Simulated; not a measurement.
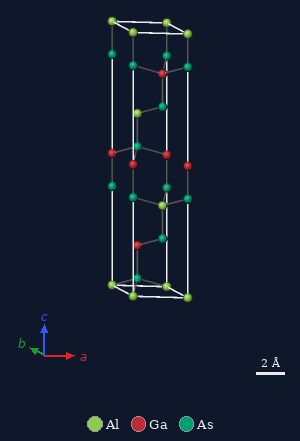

Normal modes of a crystal of AlGaAs2, space group R3m (No. 160), at the zone centre. The picture is a ball-and-stick view of the conventional cell (3 times the calculation's cell), seen slightly off an axis. Lengths and directions refer to the drawn axes.

All numbers below come from DFT PBEsol, scalar-relativistic, plane waves, PAW.

Input
```yaml
crystal:
  lattice:
    - [2.0039939791, 1.1570064633, 6.5442091874]
    - [-2.0039939791, 1.1570064633, 6.5442091874]
    - [0.0, -2.3140129266, 6.5442091873]
  atoms:
    - { symbol: Al, position: [0.9997579202, 0.9997579202, 0.9997579202] }
    - { symbol: Ga, position: [0.5001526863, 0.5001526863, 0.5001526863] }
    - { symbol: As, position: [0.124984897, 0.124984897, 0.124984897] }
    - { symbol: As, position: [0.6251054965, 0.6251054965, 0.6251054965] }
basis:
  ecutwfc: 420
kpoints:
  mp_grid: { grid: [12, 12, 12] }
hamiltonian:
  xc: pbesol
scf:
  occupations: { method: fixed }
output:
  eigenvalues: true
phonons:
  method: dfpt
  dielectric: true
  rigid_motions: translations
  eigenvectors: true
```

Command:
```bash
dft run input.yaml --threads 2 --pin off --max-ram 6144MiB --backend cpu --events-out ev --progress --plain --runs-dir out
```

Frequencies are those without the non-analytic (LO–TO) term.

Question: List the optical modes.

Answer: The calculation's cell holds 4 atoms, so there are 9 optical modes, in 6 levels. The optical modes span 3E + 3A₁. No level is unstable.

```
level  symmetry  frequency (cm⁻¹)                    activity
    1         E                64  infrared- and Raman-active
    2        A₁               207  infrared- and Raman-active
    3        A₁               242  infrared- and Raman-active
    4         E               254  infrared- and Raman-active
    5         E               354  infrared- and Raman-active
    6        A₁               358  infrared- and Raman-active
```

The modes drawn as arrows (one member of each degenerate set):

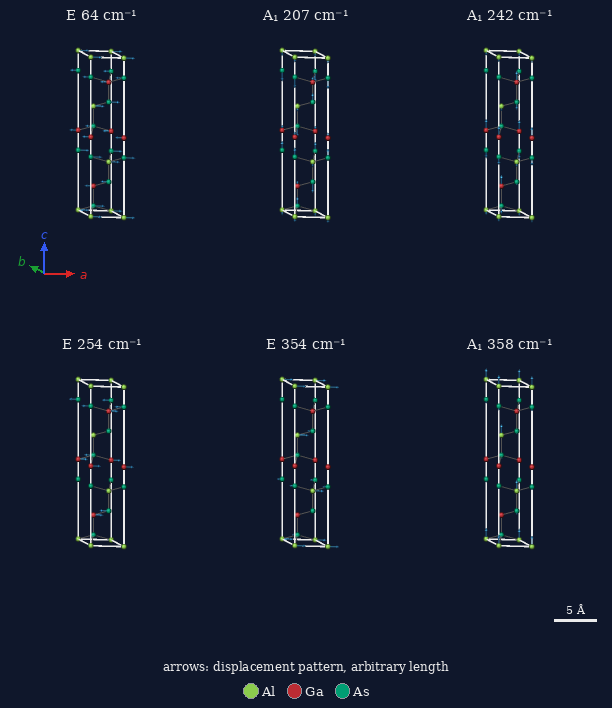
